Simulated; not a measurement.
Cu₂WS₄

Input file:

```
crystal:
  lattice:
    - [5.3158756717, 0.0, 0.0]
    - [0.0, 5.3158756717, 0.0]
    - [0.0, 0.0, 4.773672946]
  atoms:
    - { symbol: Cu, position: [0.0, 0.5, 0.0] }
    - { symbol: Cu, position: [0.5, 0.0, 0.0] }
    - { symbol: W, position: [0.0, 0.0, 0.0] }
    - { symbol: S, position: [0.246472103, 0.753527897, 0.271466521] }
    - { symbol: S, position: [0.753527897, 0.753527897, 0.728533479] }
    - { symbol: S, position: [0.246472103, 0.246472103, 0.728533479] }
    - { symbol: S, position: [0.753527897, 0.246472103, 0.271466521] }
basis:
  ecutwfc: 520.0
kpoints:
  mp_grid: { grid: [6, 6, 6] }
hamiltonian:
  xc: lda
  pseudopotentials: { kind: paw }
  dispersion: d3bj
scf:
  occupations: { method: gaussian, width: 0.05 }
output:
  forces: true
  stress: true
  eigenvalues: true
  write_density: true
  write_potential: true
  elf: true
  volumetric_format: npy
```

Command:

```sh
dft run input.yaml --threads 4 --pin off --max-ram 8192MiB --backend cpu --events-out ev --progress --plain --runs-dir out
```

Below, planes, directions and counts refer to the conventional cell (a = 5.32 Å, b = 5.32 Å, c = 4.77 Å, α = 90.00°, β = 90.00°, γ = 90.00°).

Space group P-42m; a structure from a database of computed crystals, not necessarily the ambient phase; changed on purpose from its base cell (shift of S4 along [-1 1 0], its symmetry partners moved alike: +0.000 A in the relaxed cell; volume per atom at fixed shape 19.2710); not relaxed (largest force 0.9 eV/Å); computed pressure about −6 GPa in this cell; computed without spin polarisation.

These are results of DFT LDA+D3(BJ), scalar-relativistic, plane waves, PAW, not measurements.

The density is the valence pseudo-density of a PAW calculation; it isn't the true density close to the nuclei.

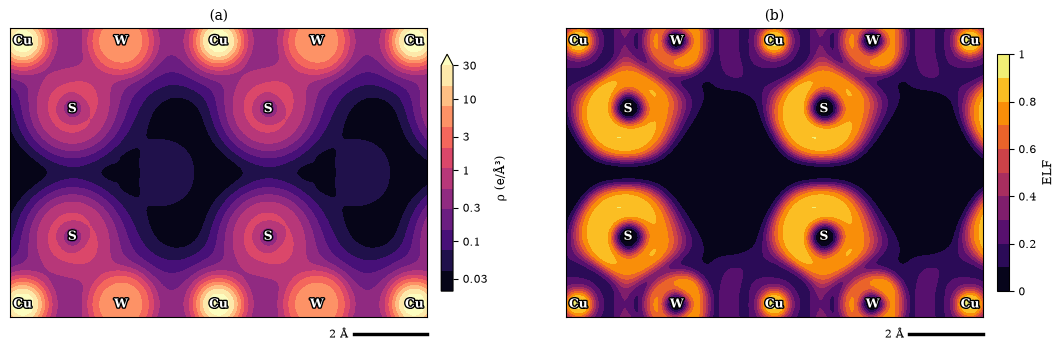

Figure 1. (a) valence charge density (pseudo); (b) ELF on the (011̄) plane of the conventional cell.

What does the map show?

Atoms in the plane: Cu, W and S.
W–S (2.26 Å): the density is about 0.83 e/Å³ at the midpoint; the ELF peaks at about 0.80 in the valence shell of S, 0.8 Å from its nucleus, and is about 0.50 at the midpoint.
Cu–S (2.28 Å): the density is about 0.55 e/Å³ at the midpoint; the ELF peaks at about 0.80 in the valence shell of S, 0.8 Å from its nucleus, and is about 0.45 at the midpoint.
Cu–W (2.66 Å): the density is about 0.37 e/Å³ at the midpoint; the ELF is about 0.30 at the midpoint (no shared electron pair shows on this line).
Between the atoms the lowest density in this plane is 0.02 e/Å³.
The features right at Cu and W lie inside the PAW spheres, where the map follows smoothed inner orbitals and isn't to be read closely.

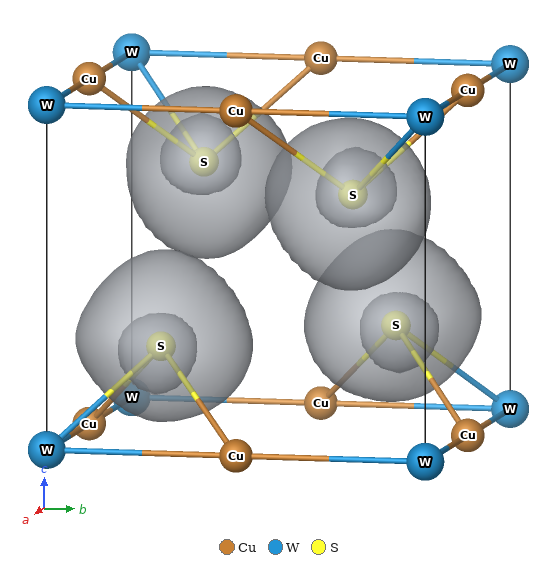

Figure 2. Isosurface of the electron localisation function at 0.7 (grey), seen slightly off an axis. Only the valence region is drawn (cores and ρ < 0.01 e/Å³ removed). Sticks mark near contacts.

Where are the electrons localised?

The surface consists of four regions wrapped around S (the valence shell of each), counted in one cell of 7 atoms. Any copies at cell faces, edges or corners count once.

Does the calculation make it a metal, or give it a gap?

It is gapped, with a Kohn–Sham gap of 0.94 eV on the k-point mesh (the band edges may lie off the mesh, which would make the gap smaller).

Run time: the LDA+D3(BJ) single point behind this (7 atoms in its input) took 23 s of wall time on 4 threads of Arm Neoverse N1, with a peak memory of 0.61 GiB. The host was shared, so the time is rough. The program was a development build.
